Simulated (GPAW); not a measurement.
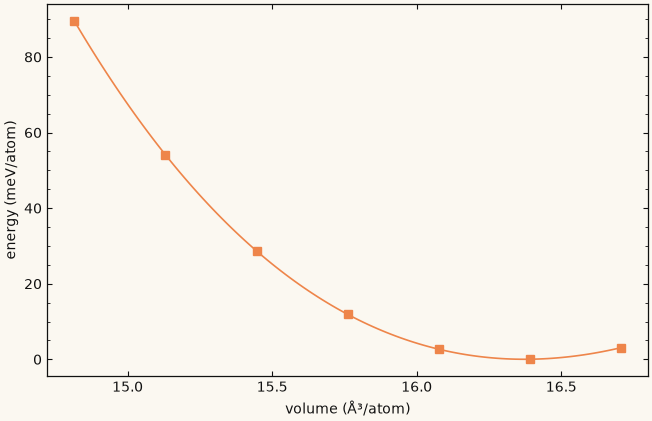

The plot gives the computed energy against volume for CuAu₃, space group Pm-3m (No. 221).

Starting cell:
```cif
data_structure
_symmetry_space_group_name_H-M 'P 1'
_symmetry_Int_Tables_number 1
_cell_length_a 3.9800
_cell_length_b 3.9800
_cell_length_c 3.9800
_cell_angle_alpha 90.000
_cell_angle_beta 90.000
_cell_angle_gamma 90.000
_cell_volume 63.04
loop_
_atom_site_label
_atom_site_type_symbol
_atom_site_fract_x
_atom_site_fract_y
_atom_site_fract_z
_atom_site_occupancy
Au1 Au 0.50000 0.50000 0.00000 1
Au2 Au 0.50000 0.00000 0.50000 1
Au3 Au 0.00000 0.50000 0.50000 1
Cu1 Cu 0.00000 0.00000 0.00000 1
```

Calculation (GPAW 26.7.0): PAW DFT in plane waves, on a grid or in atomic orbitals, no spin polarisation; energies at scaled volumes of the given cell, shape and fractions fixed, counted from the fit's minimum, third-order Birch-Murnaghan fit. Level: r2SCAN.

k mesh 7×7×7; occupations Fermi–Dirac; smearing width 0.05 eV; potentials GPAW PAW data sets (gpaw data 1.2.1); wave cutoff 600 eV; program settings basis pw.

This calculation gives: equilibrium volume 16.37 Å³/atom and bulk modulus 152 GPa.

Now Cu is replaced by Pd on all its sites, which gives PdAu₃ in the same structure. How do these quantities change?

The equilibrium volume rises from 16.37 to 17.10 Å³/atom (+4.5 %) and the bulk modulus rises from 152 to 161 GPa (+5.9 %).

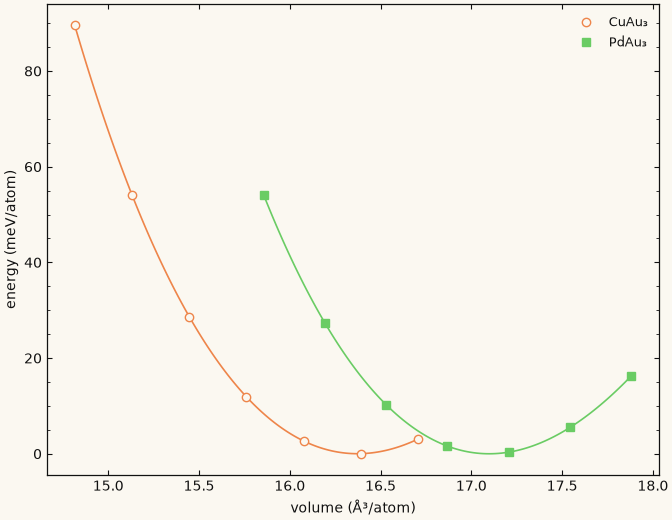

The two results together.

For both, limits of the calculation: the fit and the printed pressures may not fully agree, or the minimum may lie near the end of the range; spin-orbit coupling left out, heavy elements.

V0 and the bulk modulus come from third-order Birch–Murnaghan fits.

Time and hardware: of two timed runs behind this (r2SCAN equation of state; inputs of 4 atoms), the shorter needed 13 min of wall time and the longer 16 min, on one thread of Arm Neoverse V2 or Intel Xeon at 2.7 GHz. The hosts were shared with other jobs.
